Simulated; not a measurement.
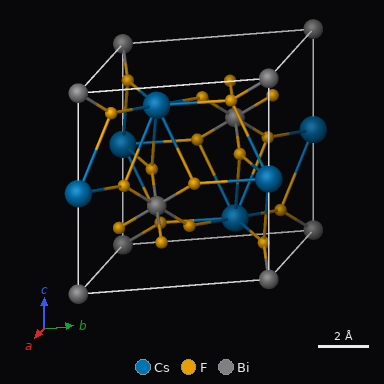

View slightly off an axis, drawn as a ball-and-stick model. The conventional unit cell is drawn as a box.

Cell constants: a = 8.01 Å, b = 8.01 Å, c = 8.36 Å, α = 90.00°, β = 90.00°, γ = 120.00°.

The composition is CsBiF$_{6}$.

What lattice type does the structure have?

Rhombohedral (trigonal R) lattice; the crystal system is trigonal.

What surrounds each F atom?

Each F has two Cs and one Bi (about 3.0 to 3.5 Å to Cs, 2.0 Å to Bi).

Which atoms are bonded to Bi?

Each Bi has six F in an octahedral arrangement at about 2.0 Å.

Is the bonded network molecular, chain-like, layered or three-dimensional?

With all bonds counted the structure is a three-dimensional framework. Leaving out the bonds to Cs, what remains is separate BiF6 groups.

The picture shows a structure as deposited in the Crystallography Open Database, scaled to 103.0 % of the listed volume; the geometry isn't optimised. It went into a calculation with the program.

At this level of theory the cell isn't at rest (force components up to 0.6 eV/Å), so its distances can differ from those at equilibrium, the more so the softer the solid.

The run behind this (8 atoms in its input) took 78 s of wall time on one thread (processor not recorded). The program was a development build.
